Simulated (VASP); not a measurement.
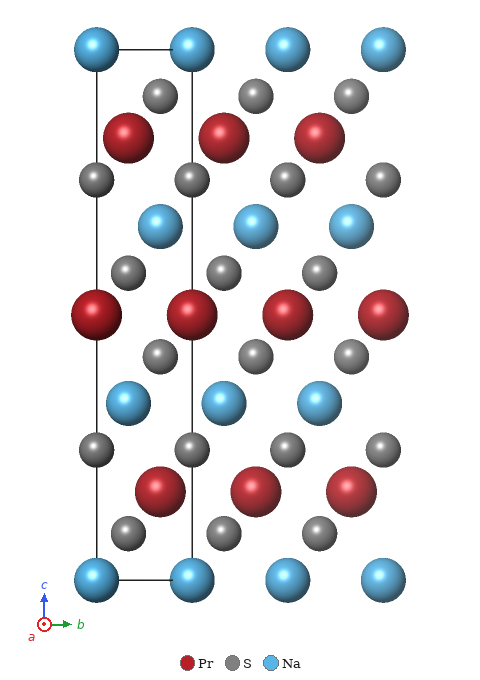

The picture looks along a close-packed row of the hexagonal mesh; c points upwards. Every atom sits on one of the three columns of the mesh; call them A, B, C in the order in which they first turn up. The sequence starts with the first layer at or above the cell's origin.

System NaPrS₂ (space group R-3m, No. 166); source of the atomic positions: a cell listed in the Materials Project, as set up for an electronic-structure calculation.

**Read off the stacking sequence over one period.**

Na(A) – S(B) – Pr(C) – S(A) – Na(B) – S(C) – Pr(A) – S(B) – Na(C) – S(A) – Pr(B) – S(C) (twelve layers in 19.98 Å).

**How are the S layers alone stacked?**

S layers alone: BACBAC, the cubic close-packed type.

**Which positions between or in the S layers do the other atoms fill?**

Pr: three octahedral sites; Na: three octahedral sites, counted in one hexagonal cell.

**What short polytype symbol fits?**

Polytype symbol O3, Delmas's symbol (site of Na and number of slabs in the repeat).

Cost: the PBE single point behind this (4 atoms in its input) took 25 min (wall time) on one MPI rank of Intel Xeon 6975P-C (Granite Rapids). The command was `mpirun -np 1 vasp_std > vasp.out`. The host was shared with other jobs, which can slow a run.
